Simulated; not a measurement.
## Electronic structure of SiO₂ in real space

```cif
data_structure
_symmetry_space_group_name_H-M 'P 1'
_symmetry_Int_Tables_number 1
_cell_length_a 4.7144
_cell_length_b 9.4336
_cell_length_c 14.7312
_cell_angle_alpha 90.000
_cell_angle_beta 90.000
_cell_angle_gamma 90.000
_cell_volume 655.15
loop_
_atom_site_label
_atom_site_type_symbol
_atom_site_fract_x
_atom_site_fract_y
_atom_site_fract_z
_atom_site_occupancy
Si1 Si 0.75000 0.25000 0.06315 1
Si2 Si 0.25000 0.75000 0.06315 1
Si3 Si 0.25000 0.25000 0.56315 1
Si4 Si 0.75000 0.75000 0.56315 1
Si5 Si 0.00000 0.00000 0.31315 1
Si6 Si 0.50000 0.50000 0.31315 1
Si7 Si 0.50000 0.00000 0.81315 1
Si8 Si 0.00000 0.50000 0.81315 1
Si9 Si 0.50000 0.00000 0.18685 1
Si10 Si 0.00000 0.50000 0.18685 1
Si11 Si 0.00000 0.00000 0.68685 1
Si12 Si 0.50000 0.50000 0.68685 1
Si13 Si 0.75000 0.25000 0.43685 1
Si14 Si 0.25000 0.75000 0.43685 1
Si15 Si 0.25000 0.25000 0.93685 1
Si16 Si 0.75000 0.75000 0.93685 1
O1 O 0.87500 0.12500 0.37500 1
O2 O 0.37500 0.62500 0.37500 1
O3 O 0.37500 0.12500 0.87500 1
O4 O 0.87500 0.62500 0.87500 1
O5 O 0.87500 0.37500 0.12500 1
O6 O 0.37500 0.87500 0.12500 1
O7 O 0.37500 0.37500 0.62500 1
O8 O 0.87500 0.87500 0.62500 1
O9 O 0.62500 0.12500 0.12500 1
O10 O 0.12500 0.62500 0.12500 1
O11 O 0.12500 0.12500 0.62500 1
O12 O 0.62500 0.62500 0.62500 1
O13 O 0.62500 0.37500 0.37500 1
O14 O 0.12500 0.87500 0.37500 1
O15 O 0.12500 0.37500 0.87500 1
O16 O 0.62500 0.87500 0.87500 1
O17 O 0.00000 0.18622 0.00000 1
O18 O 0.50000 0.68622 0.00000 1
O19 O 0.50000 0.18622 0.50000 1
O20 O 0.00000 0.68622 0.50000 1
O21 O 0.50000 0.31378 0.00000 1
O22 O 0.00000 0.81378 0.00000 1
O23 O 0.00000 0.31378 0.50000 1
O24 O 0.50000 0.81378 0.50000 1
O25 O 0.25000 0.43622 0.25000 1
O26 O 0.75000 0.93622 0.25000 1
O27 O 0.75000 0.43622 0.75000 1
O28 O 0.25000 0.93622 0.75000 1
O29 O 0.25000 0.06378 0.25000 1
O30 O 0.75000 0.56378 0.25000 1
O31 O 0.75000 0.06378 0.75000 1
O32 O 0.25000 0.56378 0.75000 1
```

Space group Fddd; a cell that goes back to a database of computed crystals (as listed there, or changed since), not necessarily the ambient phase.

Method: DFT r2SCAN, scalar-relativistic, plane waves, PAW.

The density is the valence pseudo-density of a PAW calculation; it isn't the true density close to the nuclei.

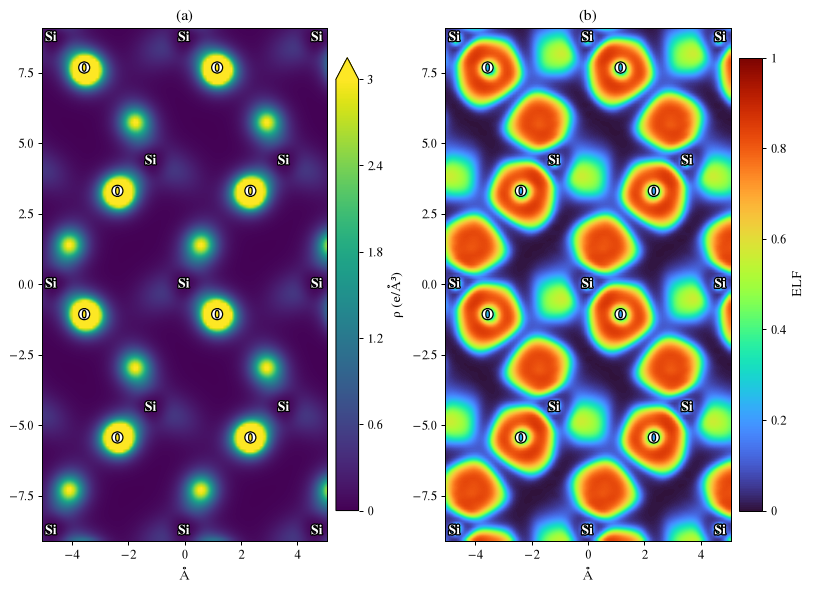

Figure 1. (a) valence pseudo-density; (b) ELF on the (011̄) plane of the conventional cell.

> Read the bonding off the picture.

- Atoms in the plane: Si and O.
- Atoms just off the plane (O, 0.5 Å away) can leave unmarked features too.
- Si–O (1.62 Å): ρ is about 1.3 e/Å³ halfway; the ELF peaks at about 0.85 between the atoms, as expected for a polar covalent bond.
- Between the atoms the lowest density in this plane is 0.008 e/Å³.
- The ELF also peaks beside O, away from the bonds: lone-pair regions.

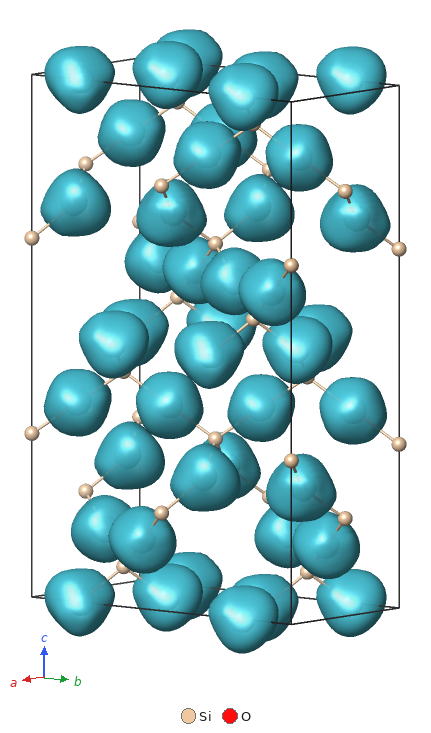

Figure 2. Isosurface of the electron localisation function at 0.7 (cyan), seen at an oblique angle. Only the valence region is drawn (cores and ρ < 0.01 e/Å³ removed). Sticks mark near contacts.

> Identify the bonds, lone pairs and shells in this picture.

The ELF exceeds this value in 32 regions on O in which the atom's valence shell and bonds are merged, counted in one cell of 48 atoms. Any copies at cell faces, edges or corners count once. Profiles from the grid: Si–O (1.60 Å): the ELF peaks at about 0.85 between the atoms (a short, strongly polar bond).

> Does the calculation make it a metal, or give it a gap?

It is gapped, with a Kohn–Sham gap of 6.4 eV on the k-point mesh (the band edges may lie off the mesh, which would make the gap smaller).

Timing: a run of the r2SCAN cell relaxation behind this (12 atoms in its input) took 2.5 min of wall time on 2 threads of AMD EPYC 7R43 (Zen 3), with a peak memory of 1.3 GiB. The command was `dft run input.yaml --threads 2 --pin off --max-ram 5120MiB --backend cpu --events-out ev --progress --plain --runs-dir out`. The host was shared with other jobs. The program was a development build.
